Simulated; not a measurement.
Consider TiNi.

```
CELL_PARAMETERS angstrom
2.91668 0.00061 -0.30314
-0.96857 0.00895 -9.36137
-0.00045 4.01245 0.00376
ATOMIC_POSITIONS crystal
Ti 0.00000 0.64302 0.24999
Ti 0.50000 0.14302 0.24999
Ti 0.50029 0.85726 0.75001
Ti 0.00029 0.35726 0.75001
Ni 0.50005 0.58535 0.74999
Ni 0.00005 0.08535 0.74999
Ni 0.00024 0.91493 0.25001
Ni 0.50024 0.41493 0.25001
```

Space group Cmcm; a structure from a database of computed crystals, not necessarily the ambient phase; started from the database_2 prototype, which need not be the ambient phase; computed without spin polarisation.

Level of theory: DFT PBE, scalar-relativistic, plane waves, PAW.

Predict the valence pseudo-density and electron localisation function between the atoms.

Answer. Ti–Ni (2.54 Å): ρ is about 0.31 e/Å³ halfway; the ELF is about 0.25 at the midpoint (no localised pair shows between them).

Does the calculation make it a metal, or give it a gap?

Answer. It has no gap at the Fermi level at this level of theory.

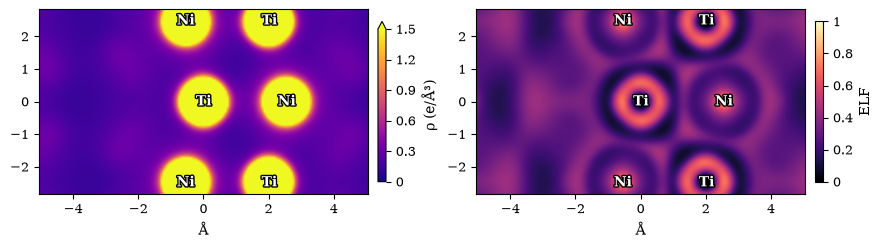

Computed valence pseudo-density and electron localisation function on the (101) plane of the conventional cell, in this order. 

In a PAW calculation such maps are meaningful between the atoms, not at the nuclei.

Time and hardware: the PBE cell relaxation behind this (4 atoms in its input) took 5.3 min of wall time on 4 threads of Intel Xeon 6975P-C (Granite Rapids), with a peak memory of 1.6 GiB. Launch command: `dft run input.yaml --threads 4 --pin off --max-ram 10240MiB --backend cpu --events-out ev --progress --plain --runs-dir out`. The host was shared, and the program was a development build.
